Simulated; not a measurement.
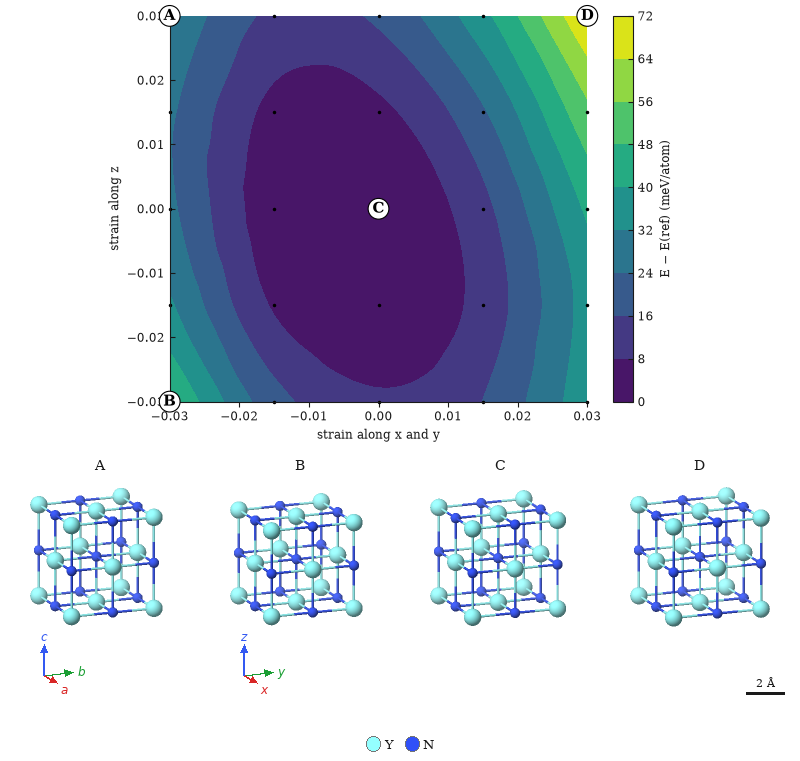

A scan of crystalline YN (Fm-3m): the cell is strained equally along x and y and separately along z, with the atoms kept at their fractional coordinates. x, y and z are the Cartesian axes of the input. The map is interpolated between the computed points (dots). The lettered frames are marked on it. The picture is a ball-and-stick view of the conventional cell (4 times the calculation's cell), seen slightly off an axis. Lengths and directions refer to the drawn axes.

Computed with an electronic-structure code, DFT PBEsol, scalar-relativistic, plane waves, PAW. (plane-wave cutoff 420 eV; k-point mesh 12 × 12 × 12; occupations gaussian; smearing width 0.03 eV; no spin polarisation). Energies (free energies at the smearing named) are counted from the cell as listed in its source, which wasn't relaxed.

Question: What does the map show?

Answer: In pairs of (strain along x and y; strain along z): the lowest computed point lies at (0.000, 0.000) (0.0 meV/atom), the highest at (0.030, 0.030) (71.9 meV/atom). The valley is tilted: raising the in-plane strain is made harder by raising the strain along z (cross term 0.31 of the geometric mean of the two curvatures). Over the ranges scanned the energy rises more along the first axis, the in-plane strain. The pressure runs from −14.0 GPa at (0.030, 0.030) to 15.8 GPa at (−0.030, −0.030). The frames lie at A (−0.030, 0.030): 30.5 meV/atom, B (−0.030, −0.030): 48.8 meV/atom, C (0.000, 0.000): 0.0 meV/atom, D (0.030, 0.030): 71.9 meV/atom.

The computed points:

Rows: strain along x and y; columns: strain along z; values in meV/atom.

|  | −0.030 | −0.015 | 0.000 | 0.015 | 0.030 |
| --- | --- | --- | --- | --- | --- |
| −0.030 | 48.8 | 33.1 | 25.7 | 25.2 | 30.5 |
| −0.015 | 19.2 | 7.1 | 3.0 | 5.8 | 14.1 |
| 0.000 | 9.3 | 0.7 | 0.0 | 6.0 | 17.6 |
| 0.015 | 16.1 | 10.9 | 13.7 | 23.0 | 37.7 |
| 0.030 | 37.0 | 35.3 | 41.4 | 54.0 | 71.9 |

Time and hardware: 25 of the runs behind this (PBEsol single point; inputs of 2 atoms) needed 1.6 to 4.2 s of wall time each (median 3.2 s), on one thread of Arm Neoverse V1. Launch command: `dft run input.yaml --threads 1 --pin off --max-ram 2560MiB --backend cpu --events-out ev --progress --plain --runs-dir out`. The hosts were shared, so the times are rough. The program was a development build.
